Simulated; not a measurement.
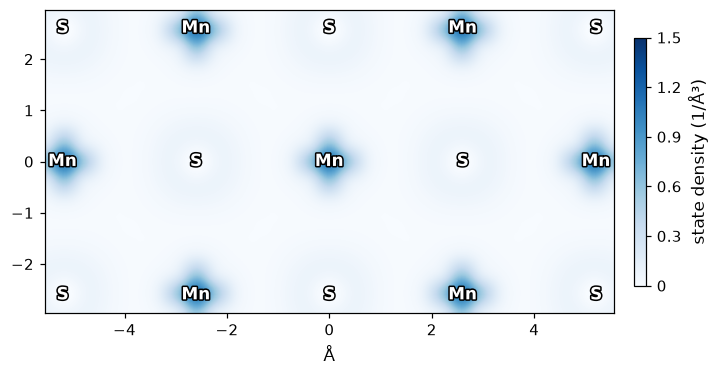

Figure. MnS. Density of the Kohn–Sham states from −1.2 to 0.0 eV about the Fermi level (the filled states just under the Fermi level), scaled to one electron a cell: a map on the (100) plane of the conventional cell.

Space group Fm-3m; the calculation finds a residual pressure of about −7 GPa at this fixed cell; spin-polarised. Net moment 4.7 μB in the 2-atom cell of the calculation; other magnetic orders weren't tried.

The calculation used DFT PBEsol, scalar-relativistic, plane waves, PAW.

Core electrons are frozen (PAW), so the fields are smoothed inside the atomic spheres.

Input file:

```
crystal:
  lattice:
    - [0.0, 2.6045, 2.6045]
    - [2.6045, 0.0, 2.6045]
    - [2.6045, 2.6045, 0.0]
  atoms:
    - { symbol: Mn, position: [0.0, 0.0, 0.0], spin: 4.2 }
    - { symbol: S, position: [0.5, 0.5, 0.5], spin: 0.15 }
magnetization:
  spin_polarized: true
basis:
  ecutwfc: 500
  fft_grid_basis: typed
kpoints:
  mp_grid: { grid: [10, 10, 10] }
hamiltonian:
  xc: pbesol
  pseudopotentials: { kind: paw }
scf:
  occupations: { method: gaussian, width: 0.05 }
  n_extra_bands: 10
output:
  forces: true
  stress: false
  eigenvalues: true
  bader: false
  write_density: false
  volumetric_format: npy
  populations: true
  band_densities:
    - { e_range: [-0.25, 0.25] }
    - { e_range: [-1.2, 0.0] }
    - { e_range: [0.0, 1.2] }
    - { e_range: [-7.11, -4.73] }
    - { e_range: [-4.73, -2.36] }
    - { e_range: [-14.59, -12.66] }
  dos:
    e_range: [-30, 8]
    de: 0.02
    method: { smearing: { sigma: 0.03, scheme: gaussian } }
    projected: { site_lists: { Mn: [Mn], S: [S] } }
checkpoint:
  read: start.run
  write: ck
  compress: false
  write_wavefunctions: false
  write_every: 100000
```

Command:

```sh
dft run input.yaml --threads 2 --pin off --max-ram 4096MiB --backend cpu --events-out ev --progress --plain --runs-dir out
```

The picture shows the conventional cell (a = 5.21 Å, b = 5.21 Å, c = 5.21 Å, α = 90.00°, β = 90.00°, γ = 90.00°).

### Which atoms and orbitals make up these states?

Löwdin projections on the PAW files' atomic orbitals give Mn 3d (50 %) and S 3p (45 %). In space (atomic cells sized by Bader volumes) the density divides as Mn about 55 % and S about 45 %. Its net spin polarisation is +71 % (up less down).

Cost: of two timed runs behind this (inputs of 2 atoms), the shorter took 4.2 s of wall time and the longer 16 s, on 2 threads of Arm Neoverse N1. The hosts were shared, so the times are rough. The program was a development build.
